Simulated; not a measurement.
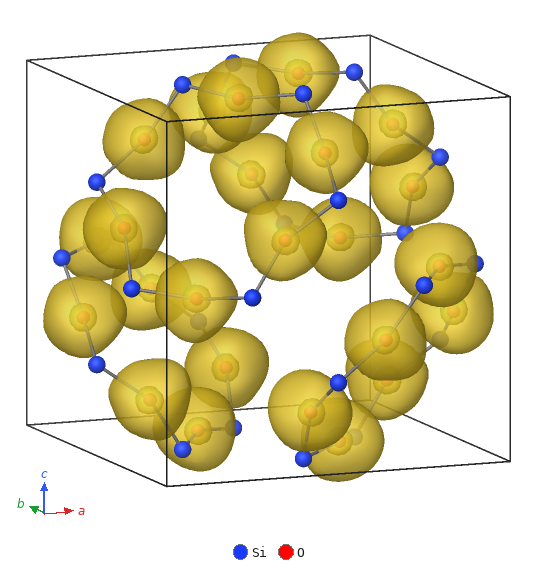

Figure. SiO2. Isosurface of the electron localisation function at 0.65 (yellow), seen slightly off an axis. Only the valence region is drawn (cores and ρ < 0.01 e/Å³ removed). Sticks mark near contacts.

Space group I-43m; a cell that goes back to a database of computed crystals (as listed there, or changed since), not necessarily the ambient phase.

These are results of DFT, r2SCAN, plane-wave PAW, default files, scalar-relativistic, not measurements.

**Where are the electrons localised?**

The ELF exceeds this value in 24 regions on O in which the atom's valence shell and bonds are merged, counted in one cell of 36 atoms. Any copies at cell faces, edges or corners count once. Profiles from the grid: Si–O (1.61 Å): the ELF peaks at about 0.85 between the atoms, as expected for a shared but strongly polarised pair.

**Does the calculation give a band gap?**

It is gapped, with a Kohn–Sham gap of 6.4 eV on the k-point mesh (the band edges may lie off the mesh, which would make the gap smaller).

Run time: the run behind this (18 atoms in its input) took 54 s (wall time) on 4 threads of Arm Neoverse V1, with a peak memory of 1.6 GiB. Launch command: `dft run input.yaml --threads 4 --pin off --max-ram 8192MiB --backend cpu --events-out ev --progress --plain --runs-dir out`. The host was shared with other jobs. The program was a development build.
